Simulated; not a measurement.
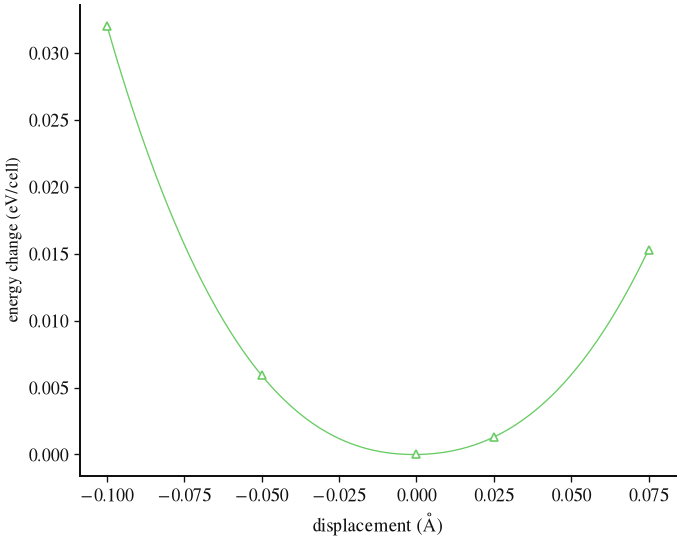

The figure shows the energy change against displacement.

Method: all atoms of one element of a crystal moved along a line, all else fixed, by plane-wave density functional theory with PAW datasets, free energies less that of the undisturbed cell, pressure positive in compression; scalar-relativistic. Level: PBEsol, no spin polarisation.

> For which of these solids was it computed?
A. InGaAs₂, P-4m2 (No. 115), 26.6 Å³/atom, moved element As, direction [0.0, 1.0, 0.0]
B. TaN, P-6m2 (No. 187), 10.8 Å³/atom, moved element Ta, direction [0.0, -0.76201, -0.64757]
C. Cu₂O, Pn-3m (No. 224), 12.5 Å³/atom, moved element O, direction [0.57735, 0.57735, 0.57735]
D. SrTiO₃, I4/mcm (No. 140), 11.8 Å³/atom, moved element Ti, direction [0.63432, -0.77307, 0.0]

D, SrTiO₃: energy change from 0.0000 eV/cell to 0.0320 eV/cell. The others give: InGaAs₂, energy change from 0.0000 eV/cell to 0.2818 eV/cell; TaN, energy change from 0.0000 eV/cell to 0.0681 eV/cell; Cu₂O, energy change from 0.0000 eV/cell to 0.1956 eV/cell.

For InGaAs₂, limits of the calculation: reference crystal is not relaxed.

For TaN, limits of the calculation: reference crystal is not relaxed.

Run times: 29 of the runs behind this (PBEsol single point; inputs of 2 to 10 atoms) needed 8.2 s to 4.4 min of wall time each (median 72 s), on 1 to 2 threads of various AMD EPYC, Arm Neoverse and Intel Xeon processors. The hosts were shared, so the times are rough. The program was a development build.
